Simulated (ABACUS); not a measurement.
**Electronic-structure run, with input and output: Ag**

Ag (1 atom in the cell), computed with Kohn-Sham DFT of a periodic cell, WC, PseudoDojo NC SR 0.4 PBEsol stringent, no spin polarisation (ABACUS 3.10.1).

The structure derives from an entry of the Crystallography Open Database. It belongs to a series of runs on one base structure; here: bands on the converged density.

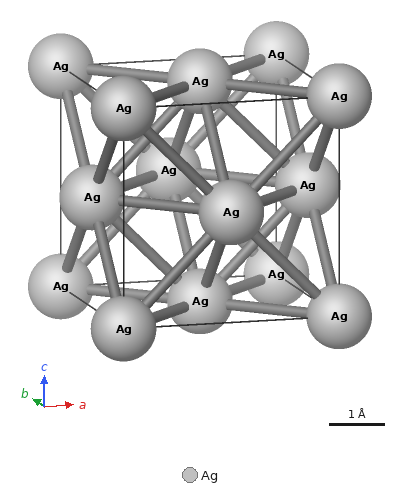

*The input geometry (ball-and-stick view of the cell 4 times as large as that of the calculation, set on its symmetry axes, seen slightly off an axis).*

Input file
```
INPUT_PARAMETERS
suffix              Ag
calculation         nscf
basis_type          pw
pseudo_dir          ./
symmetry            -1
dft_functional      wc
ecutwfc             82.0
pseudo_rcut         10
nspin               1
nbands              20
ks_solver           dav
smearing_method     fd
smearing_sigma      0.00367493
scf_thr             1e-08
scf_nmax            100
mixing_type         broyden
mixing_beta         0.7
init_chg            file
pw_diag_thr         1e-07
out_band            1
kpar                4
```

File STRU
```
ATOMIC_SPECIES
Ag 107.8682 Ag.upf

LATTICE_CONSTANT
1.8897261246

LATTICE_VECTORS
0.0000000000 2.0427500000 2.0427500000
2.0427500000 0.0000000000 2.0427500000
2.0427500000 2.0427500000 0.0000000000

ATOMIC_POSITIONS
Direct

Ag
0.0
1
0.0000000000 0.0000000000 0.0000000000 1 1 1
```

File KPT
```
K_POINTS
12
Line
0.00000000 0.00000000 0.00000000 10 // G
0.50000000 0.00000000 0.50000000 10 // X
0.50000000 0.25000000 0.75000000 10 // W
0.37500000 0.37500000 0.75000000 10 // K
0.00000000 0.00000000 0.00000000 10 // G
0.50000000 0.50000000 0.50000000 10 // L
0.62500000 0.25000000 0.62500000 10 // U
0.50000000 0.25000000 0.75000000 10 // W
0.50000000 0.50000000 0.50000000 10 // L
0.37500000 0.37500000 0.75000000 1 // K
0.62500000 0.25000000 0.62500000 10 // U
0.50000000 0.00000000 0.50000000 1 // X
```

Machine: 4 threads of Intel Xeon (Sapphire Rapids), 16 GiB of memory available, shared host.

Launched with:
```bash
OMP_NUM_THREADS=1 mpirun -np 4 abacus > log
```

Log
```
ABACUS v3.10.1

               Atomic-orbital Based Ab-initio Computation at UStc

 ------------------------------------------------------------------------------------

 READING GENERAL INFORMATION
                           global_out_dir = OUT.Ag/
                           global_in_card = INPUT
                               pseudo_dir = ./
                              orbital_dir =
                                    DSIZE = 4
                                    GSIZE = 1

 READING UNITCELL INFORMATION
                                    ntype = 1
                  lattice constant (Bohr) = 1.88973
              lattice constant (Angstrom) = 1

 READING ATOM TYPE 1
                               atom label = Ag
                      L=0, number of zeta = 1
                      L=1, number of zeta = 1
                      L=2, number of zeta = 1
             number of atom for this type = 1

                        TOTAL ATOM NUMBER = 1
DIRECT COORDINATES
    atom                   x                   y                   z     mag                  vx                  vy                  vz
taud_Ag1            0.0000000000        0.0000000000        0.0000000000  0.0000        0.0000000000        0.0000000000        0.0000000000

                          Volume (Bohr^3) = 115.046
                             Volume (A^3) = 17.0481

 Lattice vectors: (Cartesian coordinate: in unit of a_0)
                   +0            +2.04275            +2.04275
             +2.04275                  +0            +2.04275
             +2.04275            +2.04275                  +0
 Reciprocal vectors: (Cartesian coordinate: in unit of 2 pi/a_0)
            -0.244768           +0.244768           +0.244768
            +0.244768           -0.244768           +0.244768
            +0.244768           +0.244768           -0.244768
 The esolver type has been set to : ksdft_pw

                PAO radial cut off (Bohr) = 10

 Read in pseudopotential file is Ag.upf
                     pseudopotential type = NC
          exchange-correlation functional = PBESOL
                 nonlocal core correction = 1
                        valence electrons = 19
                                     lmax = 2
                           number of zeta = 4
                     number of projectors = 6
                           L of projector = 0
                           L of projector = 0
                           L of projector = 1
                           L of projector = 1
                           L of projector = 2
                           L of projector = 2
 XC functional updated to : wc
          exchange-correlation functional = WC
     initial pseudo atomic orbital number = 10

 SETUP THE ELECTRONS NUMBER
            electron number of element Ag = 19
      total electron number of element Ag = 19
            AUTOSET number of electrons:  = 19
                           occupied bands = 10
                                   NBANDS = 20
                                   NLOCAL = 9

%%%%%%%%%%%%%%%%%%%%%%%%%%%%%%%%%%%%%%%%%%%%%%%%%%%%%%%%%%%%%%%%%%%%%%%%%%%%%%%%%%%%%%%%%%%%%%%%%%%%%%%%%%
 Warning: the number of valence electrons in pseudopotential > 11 for Ag: [Kr] 4d10 5s1
 Pseudopotentials with additional electrons can yield (more) accurate outcomes, but may be less efficient.
 If you're confident that your chosen pseudopotential is appropriate, you can safely ignore this warning.
%%%%%%%%%%%%%%%%%%%%%%%%%%%%%%%%%%%%%%%%%%%%%%%%%%%%%%%%%%%%%%%%%%%%%%%%%%%%%%%%%%%%%%%%%%%%%%%%%%%%%%%%%%

 SETUP THE PLANE WAVE BASIS
 energy cutoff for charge/potential (unit:Ry) = 328
            fft grid for charge/potential = [ 32, 32, 32 ]
                        fft grid division = [ 1, 1, 1 ]
        big fft grid for charge/potential = [ 32, 32, 32 ]
                                     nbxx = 32768
                                     nrxx = 32768

 SETUP PLANE WAVES FOR CHARGE/POTENTIAL
                    number of plane waves = 11575
                         number of sticks = 673

 PARALLEL PW FOR CHARGE/POTENTIAL
     PROC   COLUMNS(POT)             PW
        1            673          11575
 --------------- sum -------------------
        1            673          11575
                            number of |g| = 167
                                  max |g| = 29.4764
                                  min |g| = 0

----------- Double Check Mixing Parameters Begin ------------
mixing_type: broyden
mixing_beta: 0.7
mixing_gg0: 1
mixing_gg0_min: 0.1
mixing_ndim: 8
----------- Double Check Mixing Parameters End ------------

 SETUP K-POINTS
                                    nspin = 1
                                   nkstot = 102
K-POINTS DIRECT COORDINATES
 KPOINTS    DIRECT_X    DIRECT_Y    DIRECT_Z  WEIGHT
       1  0.00000000  0.00000000  0.00000000  1.0000
       2  0.05000000  0.00000000  0.05000000  1.0000
       3  0.10000000  0.00000000  0.10000000  1.0000
       4  0.15000000  0.00000000  0.15000000  1.0000
       5  0.20000000  0.00000000  0.20000000  1.0000
       6  0.25000000  0.00000000  0.25000000  1.0000
       7  0.30000000  0.00000000  0.30000000  1.0000
       8  0.35000000  0.00000000  0.35000000  1.0000
       9  0.40000000  0.00000000  0.40000000  1.0000
      10  0.45000000  0.00000000  0.45000000  1.0000
      11  0.50000000  0.00000000  0.50000000  1.0000
      12  0.50000000  0.02500000  0.52500000  1.0000
      13  0.50000000  0.05000000  0.55000000  1.0000
      14  0.50000000  0.07500000  0.57500000  1.0000
      15  0.50000000  0.10000000  0.60000000  1.0000
      16  0.50000000  0.12500000  0.62500000  1.0000
      17  0.50000000  0.15000000  0.65000000  1.0000
      18  0.50000000  0.17500000  0.67500000  1.0000
      19  0.50000000  0.20000000  0.70000000  1.0000
      20  0.50000000  0.22500000  0.72500000  1.0000
      21  0.50000000  0.25000000  0.75000000  1.0000
      22  0.48750000  0.26250000  0.75000000  1.0000
      23  0.47500000  0.27500000  0.75000000  1.0000
      24  0.46250000  0.28750000  0.75000000  1.0000
      25  0.45000000  0.30000000  0.75000000  1.0000
      26  0.43750000  0.31250000  0.75000000  1.0000
      27  0.42500000  0.32500000  0.75000000  1.0000
      28  0.41250000  0.33750000  0.75000000  1.0000
      29  0.40000000  0.35000000  0.75000000  1.0000
      30  0.38750000  0.36250000  0.75000000  1.0000
[... 72 further k points ...]

           k-point number in this process = 26
       minimum distributed K point number = 25

[... K-POINTS CARTESIAN COORDINATES: 26 rows ...]

[... K-POINTS DIRECT COORDINATES: 26 rows ...]

 SETUP PLANE WAVES FOR WAVE FUNCTIONS
     energy cutoff for wavefunc (unit:Ry) = 82
              fft grid for wave functions = [ 32, 32, 32 ]
                    number of plane waves = 1917
                         number of sticks = 199

 PARALLEL PW FOR WAVE FUNCTIONS
     PROC   COLUMNS(POT)             PW
        1            199           1917
 --------------- sum -------------------
        1            199           1917

 SETUP NONLOCAL PSEUDOPOTENTIALS IN PLANE WAVE BASIS
 Ag non-local projectors:
 projector 1 L=0
 projector 2 L=0
 projector 3 L=1
 projector 4 L=1
 projector 5 L=2
 projector 6 L=2
      TOTAL NUMBER OF NONLOCAL PROJECTORS = 18

 Init Non-Local PseudoPotential table :
 Init Non-Local-Pseudopotential done.

                                     npwx = 1459

 Make real space PAO into reciprocal space.
       max mesh points in Pseudopotential = 1001
     dq(describe PAO in reciprocal space) = 0.01
                                    max q = 1091

 number of pseudo atomic orbitals for Ag is 4
WARNING: norm of atomic wavefunction # 4 of atomic type Ag is 0.999795, renormalized

 -------------------------------------------
 NONSELF-CONSISTENT
 -------------------------------------------
                                 init_chg = file
 try to read charge from file
 Read in the charge density: OUT.Ag//Ag-CHARGE-DENSITY.restart

 PW ALGORITHM --------------- ION=   1  ELEC=   1--------------------------------
 k(1/102) Iter steps (avg)=11 threshold=1e-07
 k(2/102) Iter steps (avg)=11 threshold=1e-07
 k(3/102) Iter steps (avg)=11 threshold=1e-07
 k(4/102) Iter steps (avg)=11 threshold=1e-07
 k(5/102) Iter steps (avg)=13 threshold=1e-07
 k(6/102) Iter steps (avg)=15 threshold=1e-07
 k(7/102) Iter steps (avg)=16 threshold=1e-07
 k(8/102) Iter steps (avg)=14 threshold=1e-07
 k(9/102) Iter steps (avg)=16 threshold=1e-07
 k(10/102) Iter steps (avg)=20 threshold=1e-07
 k(11/102) Iter steps (avg)=20 threshold=1e-07
 k(12/102) Iter steps (avg)=25 threshold=1e-07
 k(13/102) Iter steps (avg)=17 threshold=1e-07
 k(14/102) Iter steps (avg)=17 threshold=1e-07
 k(15/102) Iter steps (avg)=16 threshold=1e-07
 k(16/102) Iter steps (avg)=16 threshold=1e-07
 k(17/102) Iter steps (avg)=16 threshold=1e-07
 k(18/102) Iter steps (avg)=15 threshold=1e-07
 k(19/102) Iter steps (avg)=14 threshold=1e-07
 k(20/102) Iter steps (avg)=14 threshold=1e-07
 k(21/102) Iter steps (avg)=14 threshold=1e-07
 k(22/102) Iter steps (avg)=14 threshold=1e-07
 k(23/102) Iter steps (avg)=17 threshold=1e-07
 k(24/102) Iter steps (avg)=17 threshold=1e-07
 k(25/102) Iter steps (avg)=19 threshold=1e-07
 k(26/102) Iter steps (avg)=21 threshold=1e-07
[... levels at 26 k points of this process ...]

 Density error is 0.00000000000
                          Error Threshold = 1.00000000000e-07
----------------------------------------------------------
     Energy           Rydberg                 eV
----------------------------------------------------------
 E_KohnSham     -309.9389280165      -4216.9354530356
 E_KS(sigma->0) -309.9388898162      -4216.9349332948
 E_Harris       -309.9389280165      -4216.9354530356
 E_band         -17.2484087857       -234.6766409194
 E_one_elec     -120.1203365651      -1634.3210229629
 E_Hartree      70.8104197102        963.4251858309
 E_xc           -46.2464030151       -629.2145930102
 E_Ewald        -214.3825317460      -2916.8239834117
 E_entropy(-TS) -0.0000764005        -0.0010394817
 E_descf        0.0000000000         0.0000000000
 E_exx          0.0000000000         0.0000000000
 E_Fermi        1.4127919717         19.2220209038
----------------------------------------------------------

 charge density convergence is achieved
 final etot is -4216.9354530 eV
 EFERMI = 19.222020904 eV

 STATE ENERGY(eV) AND OCCUPATIONS    NSPIN == 1
 1/26 kpoint (Cartesian) = 0.0000 0.0000 0.0000 (1459 pws)
       1       -74.6820      0.0196078
       2       -38.0791      0.0196078
       3       -38.0791      0.0196078
       4       -38.0791      0.0196078
       5        9.39305      0.0196078
       6        12.4756      0.0196078
       7        12.4756      0.0196078
       8        12.4756      0.0196078
       9        13.5254      0.0196078
      10        13.5254      0.0196078
      11        33.4126        0.00000
      12        36.9132        0.00000
      13        36.9132        0.00000
      14        36.9132        0.00000
      15        41.7098        0.00000
      16        42.5207        0.00000
      17        42.5207        0.00000
      18        42.5207        0.00000
      19        46.7953        0.00000
      20        46.7953        0.00000

 2/26 kpoint (Cartesian) = 0.0000 0.024477 0.0000 (1443 pws)
       1       -74.6814      0.0196078
       2       -38.0831      0.0196078
       3       -38.0807      0.0196078
       4       -38.0807      0.0196078
       5        9.49805      0.0196078
       6        12.4337      0.0196078
       7        12.5141      0.0196078
       8        12.5141      0.0196078
       9        13.4834      0.0196078
      10        13.5433      0.0196078
      11        33.4438        0.00000
      12        36.4787        0.00000
      13        36.6349        0.00000
      14        36.6349        0.00000
      15        42.3512        0.00000
      16        42.3835        0.00000
      17        42.3835        0.00000
      18        42.6983        0.00000
      19        45.5865        0.00000
      20        47.3792        0.00000

 3/26 kpoint (Cartesian) = 0.0000 0.048954 0.0000 (1435 pws)
       1       -74.6798      0.0196078
       2       -38.0944      0.0196078
       3       -38.0852      0.0196078
       4       -38.0852      0.0196078
       5        9.80495      0.0196078
       6        12.3138      0.0196078
       7        12.6281      0.0196078
       8        12.6281      0.0196078
       9        13.3693      0.0196078
      10        13.5955      0.0196078
      11        33.5309        0.00000
      12        35.6187        0.00000
      13        35.8237        0.00000
      14        35.8237        0.00000
      15        42.3364        0.00000
      16        42.3364        0.00000
      17        42.5473        0.00000
      18        43.2303        0.00000
      19        44.5960        0.00000
      20        48.7386        0.00000

 4/26 kpoint (Cartesian) = 0.0000 0.073430 0.0000 (1439 pws)
       1       -74.6772      0.0196078
       2       -38.1121      0.0196078
       3       -38.0922      0.0196078
       4       -38.0922      0.0196078
       5        10.2814      0.0196078
       6        12.1316      0.0196078
       7        12.8132      0.0196078
       8        12.8132      0.0196078
       9        13.2262      0.0196078
      10        13.6777      0.0196078
      11        33.6568        0.00000
      12        34.6220        0.00000
      13        34.6220        0.00000
      14        34.7614        0.00000
      15        40.1253        0.00000
      16        42.7023        0.00000
      17        42.7023        0.00000
      18        44.1126        0.00000
      19        46.4339        0.00000
      20        50.3974        0.00000

 5/26 kpoint (Cartesian) = 0.0000 0.097907 0.0000 (1435 pws)
       1       -74.6740      0.0196078
       2       -38.1342      0.0196078
       3       -38.1011      0.0196078
       4       -38.1011      0.0196078
       5        10.8325      0.0196078
       6        11.9096      0.0196078
       7        13.0608      0.0196078
       8        13.0608      0.0196078
       9        13.1657      0.0196078
      10        13.7827      0.0196078
      11        33.2436        0.00000
      12        33.2436        0.00000
      13        33.8014        0.00000
      14        33.9523        0.00000
      15        37.6012        0.00000
      16        43.4828        0.00000
      17        43.4828        0.00000
      18        45.3342        0.00000
      19        48.5970        0.00000
      20        49.9244        0.00000

 6/26 kpoint (Cartesian) = 0.0000 0.12238 0.0000 (1427 pws)
       1       -74.6704      0.0196078
       2       -38.1585      0.0196078
       3       -38.1109      0.0196078
       4       -38.1109      0.0196078
       5        11.2253      0.0196078
       6        11.6726      0.0196078
       7        13.3570      0.0196078
       8        13.3570      0.0196078
       9        13.4403      0.0196078
      10        13.9011      0.0196078
      11        31.8549        0.00000
      12        31.8549        0.00000
      13        32.8445        0.00000
      14        33.9464        0.00000
      15        35.6238        0.00000
      16        44.6124        0.00000
      17        44.6124        0.00000
      18        46.8747        0.00000
      19        49.2207        0.00000
      20        50.5018        0.00000

[... levels at 20 further k points ...]

 --------------------------------------------
 !FINAL_ETOT_IS -4216.935453035611 eV
 --------------------------------------------

 Output bands in file: OUT.Ag/BANDS_1.dat
```

Standard output
```
ABACUS v3.10.1

               Atomic-orbital Based Ab-initio Computation at UStc

 dft_functional readin is: wc
 dft_functional in pseudopot file is: PBESOL
 Please make sure this is what you need

%%%%%%%%%%%%%%%%%%%%%%%%%%%%%%%%%%%%%%%%%%%%%%%%%%%%%%%%%%%%%%%%%%%%%%%%%%%%%%%%%%%%%%%%%%%%%%%%%%%%%%%%%
 Warning: the number of valence electrons in pseudopotential > 11 for Ag: [Kr] 4d10 5s1
 Pseudopotentials with additional electrons can yield (more) accurate outcomes, but may be less efficient.
 If you're confident that your chosen pseudopotential is appropriate, you can safely ignore this warning.
%%%%%%%%%%%%%%%%%%%%%%%%%%%%%%%%%%%%%%%%%%%%%%%%%%%%%%%%%%%%%%%%%%%%%%%%%%%%%%%%%%%%%%%%%%%%%%%%%%%%%%%%%

 UNIFORM GRID DIM        : 32 * 32 * 32
 UNIFORM GRID DIM(BIG)   : 32 * 32 * 32
 ---------------------------------------------------------
 ---------------------------------------------------------
 SPIN    KPOINTS         PROCESSORS  THREADS
 1       102             4           4
 ---------------------------------------------------------
 Use plane wave basis
 ---------------------------------------------------------
 ELEMENT NATOM       XC
 Ag      1
 ---------------------------------------------------------
 Initial plane wave basis and FFT box
 ---------------------------------------------------------
 -------------------------------------------
 NONSELF-CONSISTENT :
 -------------------------------------------
 START CHARGE      : file
 ITER       ETOT/eV          EDIFF/eV         DRHO     TIME/s
 DA1     -4.21693545e+03   0.00000000e+00   0.0000e+00   1.93
```

Key numbers

```csv
quantity,value
outcome,converged
space group (tolerance 0.01 Å),Fm-3m (225)
electrons treated,19
Fermi energy of the self-consistent step,17.516 eV
wall time,2.3 s (CPU time 8.7 s)
peak memory,0.36 GiB
```
